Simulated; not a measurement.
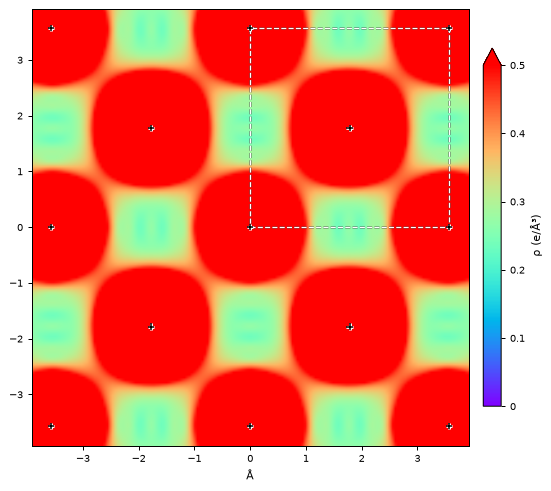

The valence charge density (pseudo) on a plane through atoms (crosses mark nuclei in the plane).

All numbers below come from DFT PBEsol, scalar-relativistic, plane waves, PAW.

Candidates:
A. HfN (slab), a = 3.18 Å, b = 3.18 Å, c = 23.75 Å, α = 90.00°, β = 90.00°, γ = 90.00°. Relaxed with some atoms held in place (force components of up to 1.4 eV/Å remain on those).
B. MoPt$_{2}$, a = 2.77 Å, b = 3.97 Å, c = 8.35 Å, α = 90.00°, β = 90.00°, γ = 90.00°. Space group Immm; changed on purpose from its base cell (volume × 1.03, shape and atoms relaxed); computed pressure about −8 GPa in this cell; computed without spin polarisation.
C. Co$_{3}$W, a = 3.57 Å, b = 3.57 Å, c = 3.57 Å, α = 90.00°, β = 90.00°, γ = 90.00°. Space group Pm-3m; a structure from a database of computed crystals, not necessarily the ambient phase; computed pressure about −4 GPa in this cell; the program warned that a starting moment wasn't kept; spin-polarised.

Q: Which system is this?

A: Candidate C: Co$_{3}$W on the (100) plane of the conventional cell, which holds Co and W. Co–W (2.52 Å): ρ at the midpoint is about 0.44 e/Å³.

Wall times: PBEsol single point (4 atoms), 82 s on one thread of Arm Neoverse V1; PBEsol relaxation (8 atoms), 1.8 min on 2 threads of Arm Neoverse V1; PBEsol fixed-volume relaxation (3 atoms), 3.8 min on one thread of Arm Neoverse V2. The times give a sense of scale, and aren't a controlled comparison. The hosts were shared, so the times are rough. The program was a development build.
